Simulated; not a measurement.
# Mending a single-point calculation on Al$_{2}$O$_{3}$

System: Al$_{2}$O$_{3}$ (R3m, 5 atoms in the cell).
Method of the first run: DFT, PBEsol, plane waves, PAW, PAW set soft_1.

The structure derives from a Materials Project entry. Text and figures count atoms from 1; the logs count them from 0 in places.

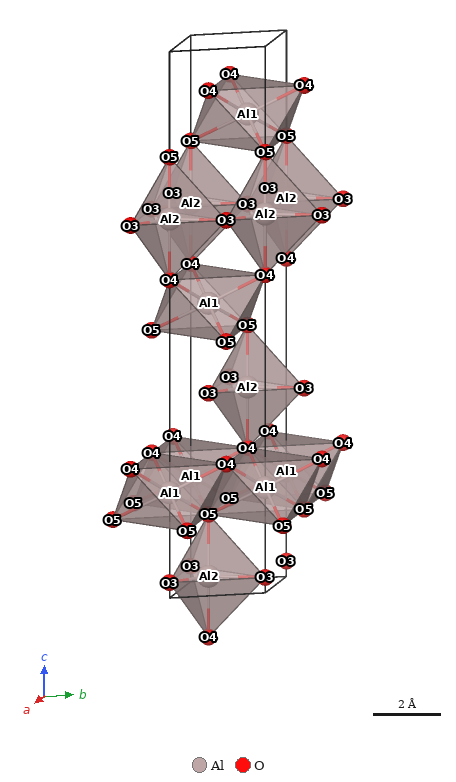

**Figure 1.** The input geometry (polyhedral view of the cell 3 times as large as that of the calculation, set on its symmetry axes, seen slightly off an axis; polyhedra are completed across the faces of the cell; atoms are numbered from 1 in the order of the input).

## Input file, the first run
```yaml
crystal:
  lattice:
    - [1.5078782493, 0.8705739131, 5.5425666667]
    - [-1.5078782493, 0.8705739131, 5.5425666667]
    - [0.0, -1.7411478263, 5.5425666667]
  atoms:
    - { symbol: al, position: [0.8070662345, 0.8070662345, 0.8070662345] }
    - { symbol: Al, position: [0.3067220637, 0.3067220637, 0.3067220637] }
    - { symbol: O, position: [0.9717869623, 0.9717869623, 0.9717869623] }
    - { symbol: O, position: [0.4178883852, 0.4178883852, 0.4178883852] }
    - { symbol: O, position: [0.1935353343, 0.1935353343, 0.1935353343] }
basis:
  ecutwfc: 520.0
kpoints:
  mp_grid: { grid: [9, 9, 9] }
hamiltonian:
  xc: pbesol
  pseudopotentials: { kind: paw, paw: { folder: soft_1 } }
scf:
  occupations: { method: gaussian, width: 0.05 }
  max_iter: 75
output:
  forces: true
  eigenvalues: true
  stress: true
```

Command:
```bash
dft run input.yaml --threads 1 --pin off --max-ram 2048MiB --backend cpu --events-out ev --progress --plain --runs-dir out
```

Hardware: 1 thread of Intel Xeon (Granite Rapids), 32 GiB of memory available, shared host.

## Output (the first run)
```
Error: YAML parse error: error: line 7 column 17: `al` is not an element symbol (H … Og, case-exact)
 --> <input>:7:17
  |
5 |     - [0.0, -1.7411478263, 5.5425666667]
6 |   atoms:
7 |     - { symbol: al, position: [0.8070662345, 0.8070662345, 0.8070662345] }
  |                 ^ `al` is not an element symbol (H … Og, case-exact)
8 |     - { symbol: Al, position: [0.3067220637, 0.3067220637, 0.3067220637] }
9 |     - { symbol: O, position: [0.9717869623, 0.9717869623, 0.9717869623] }
  |
```

Q: What should be changed in this input?

A: A setting was made wrong on purpose: an unknown element (`crystal.atoms[0].symbol`). The program refused the input: “YAML parse error: error: line 7 column 17: `al` is not an element symbol (H … Og, case-exact) --> <input>:7:17 | 5 | - [0.0, -1.7411478263, 5.5425666667] 6 | atoms: 7 | - { symbol: al, position: [0.8070662345, 0.8070662345, 0.8070662345] } | ^ `al` is not an element symbol (H … Og, case-exact) 8 | - { symbol: Al, …”

A run of the same system that converges differs from this input as follows (lines with − go, lines with + come):
```diff
-    - { symbol: al, position: [0.8070662345, 0.8070662345, 0.8070662345] }
+    - { symbol: Al, position: [0.8070662345, 0.8070662345, 0.8070662345] }
-  max_iter: 75
```

## Output, shortened to warnings, some set-up lines, iterations and results (the second run)
```
Warning: [file] the record states the generating functional pbe (its physics header spells it `PBE`), which answers neither for hamiltonian.xc's functional nor for the pbesol family's — results may be inconsistent (PPs are generated against a specific XC)
Warning: [file] the record states the generating functional pbe (its physics header spells it `PBE`), which answers neither for hamiltonian.xc's functional nor for the pbesol family's — results may be inconsistent (PPs are generated against a specific XC)
Basis set: ecut = 520 eV, 1197 PW (Γ), FFT grids on a1−a3, a2−a3, a3, exchange–correlation on 48×48×90 points (8 copies of the dense FFT grid, shifted against one another)
Symmetry: 6 space group operations
k-points: 85 of 729 (time reversal used)
Initial density: superposition of atomic densities (chi_scale 0.1, normalization cell, long waves kept (reshape's long-wave potential 0.01 eV rms))
[...]
SCF iter   1: F=—  HF=-2740.917860 eV  |F-HF|=—  |Δ(HF+E_count)|=         —  Δρ=1.29e-1  dr2=7.06e0  ethr=3.10e-3  ⟨swp⟩=6.1  Hψ=8018  notcnv=0
SCF iter   2: F=—  HF=-2738.895553 eV  |F-HF|=—  |Δ(HF+E_count)|=    2.02e0  Δρ=3.48e-2  dr2=3.36e-1  ethr=3.10e-3  ⟨swp⟩=2.8  Hψ=3602  notcnv=0  defer=85
SCF iter   3: F=—  HF=-2738.822183 eV  |F-HF|=—  |Δ(HF+E_count)|=   7.34e-2  Δρ=1.30e-2  dr2=4.42e-2  ethr=1.40e-3  ⟨swp⟩=2.0  Hψ=1691  notcnv=0  defer=85
SCF iter   4: F=—  HF=-2738.817350 eV  |F-HF|=—  |Δ(HF+E_count)|=   4.83e-3  Δρ=1.11e-3  dr2=3.35e-4  ethr=1.84e-4  ⟨swp⟩=3.0  Hψ=2586  notcnv=0  defer=85
SCF iter   5: F=—  HF=-2738.817300 eV  |F-HF|=—  |Δ(HF+E_count)|=   5.00e-5  Δρ=2.96e-4  dr2=1.48e-5  ethr=1.40e-6  ⟨swp⟩=2.0  Hψ=2131  notcnv=0
SCF iter   6: F=—  HF=-2738.817329 eV  |F-HF|=—  |Δ(HF+E_count)|=   2.84e-5  Δρ=5.68e-5  dr2=9.03e-7  ethr=6.17e-8  ⟨swp⟩=2.0  Hψ=2096  notcnv=0
SCF iter   7: F=-2738.817328 eV  HF=-2738.817328 eV  |F-HF|=1.83e-8  |Δ(HF+E_count)|=   2.07e-7  Δρ=1.14e-5  dr2=3.09e-8  ethr=4.17e-10  ⟨swp⟩=5.8  Hψ=6814  notcnv=0
SCF 1 converged in 7 iterations: F = -2738.817328 eV  dr2 = 3.09e-8
SCF converged after 7 iterations
Free energy (F): -2738.817328 eV
Harris-Foulkes:  -2738.817328 eV  (|F-HF|=1.83e-8)
Internal energy: -2738.817328 eV  (E = F + TS)
E sigma→0 (E₀):  -2738.817328 eV
Fermi energy:    10.297474 eV
--- Per-component energies (eV) ---
  E_band       = 24.939448
  E_kinetic    = 569.653348
  E_local      = -1008.466343  (includes V_loc(G=0)·N_el)
  E_nonlocal   = 178.205631
  E_hartree    = 382.011774
  E_xc         = -292.582594
  E_vxc        = -338.432439  (∫ρ·V_xc dr)
  E_paw        = -1387.002282  (= ΣΔE_a)
  E_vpaw       = -140.040348  (= ΣTr[D̂ρ^β])
  E_aug_tail   = 0.000658  (compensation charges beyond the density's cutoff)
  E_ewald      = -1180.781661
  E_core_change = 0.144142  (= ΣΔE_core)
  E_smearing   = -0.000000  (= −TS)
  E_closure    = -0.000000  (closes the sum)
  Σ components = -2738.817328   (vs F -2738.817328, Δ=0.00e0)
--- Forces (eV/Å), atoms counted from 1 ---
  atom   1  Al     0.00000000    -0.00000000     0.15733408
  atom   2  Al     0.00000000     0.00000000    -0.15310542
  atom   3  O      0.00000000     0.00000000    -0.02466364
  atom   4  O      0.00000000    -0.00000000     0.22732394
  atom   5  O      0.00000000     0.00000000    -0.20687303
  max |Σ_I F_I| component: 1.59e-5 eV/Å
--- Stress (GPa, compression-positive) ---
        4.587443       0.000000       0.000000
        0.000000       4.587443      -0.000000
        0.000000      -0.000000      18.213384
  P = ⅓ Tr σ = 9.1294 GPa (91.294 kbar)
```

## The two runs side by side

```csv
quantity,the first run,the second run
outcome,refused,converged
free energy per atom (eV),–,−547.7635
gap on the mesh (eV),–,4.26
pressure (GPa),–,9.13
volume per atom (Å³),–,8.73
largest force (eV/Å),–,0.227
SCF iterations,–,7
irreducible k-points,–,85
plane waves at Γ,–,1197
```

Notes on the second run: The program warns: the PAW datasets were made with another functional.
